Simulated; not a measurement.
System: CrAgO₂, space group R-3m, 4 atoms in the primitive cell.

Space group R-3m:H (No. 166). a = 2.985 Å, b = 2.985 Å, c = 18.510 Å, α = 90.00°, β = 90.00°, γ = 120.00°
```tsv
atom	site	symmetry	x	y	z
Ag	3a	-3m	0.0000	0.0000	0.0000
Cr	3b	-3m	0.6667	0.3333	0.8333
O	6c	3m	0.0000	0.0000	0.8881
```

Level of theory: PBEsol, all-electron LAPW, collinear spin, ferromagnetic start, no spin-orbit coupling, 10×10×10 k mesh.

What does the calculation give for the electronic structure? The path is Γ–L–B1.

The material is gapped. The gap along this path is 0.51 eV and indirect, from the valence-band top at B1 to the conduction-band bottom at Γ; the smallest direct gap within one spin is 2.06 eV, between Γ and L. The top filled level has spin up and the bottom empty one spin down. The two spin channels differ: the cell has a net moment of 3.0 μB, with spin up in the majority.

The run ends ferromagnetic, with 3.00 μB a cell. A cell with one magnetic atom can't hold antiferromagnetic order, which such compounds often take. LDA, GGA and most meta-GGA functionals understate gaps. The cell is at −3 GPa in this functional. In reduced coordinates of the cell that was run, L is (0.5, 0, 0) and B1 is (0.5, 0.18, −0.18).

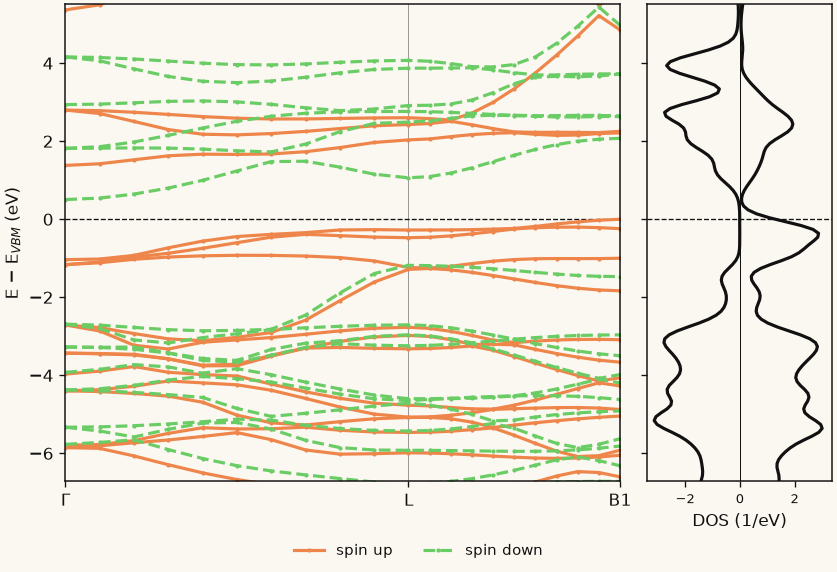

Band structure and density of states. Energies are counted from the top of the valence band. Spin-down states are drawn negative. The DOS curve is built from the levels of the k mesh with Gaussians 0.55 eV wide, which also blur the band edges; ripples of that width can come from the mesh.

Time and hardware: a run of the PBEsol band structure behind this (4 atoms in its input) took 62 s (wall time) on 4 threads of Intel Xeon at 2.7 GHz, with a peak memory of 1.4 GiB. Command: `dft run input.yaml --threads 4 --pin off --max-ram 12288MiB --backend cpu --events-out ev --progress --plain --runs-dir out`. The host was shared, and the program was a development build.
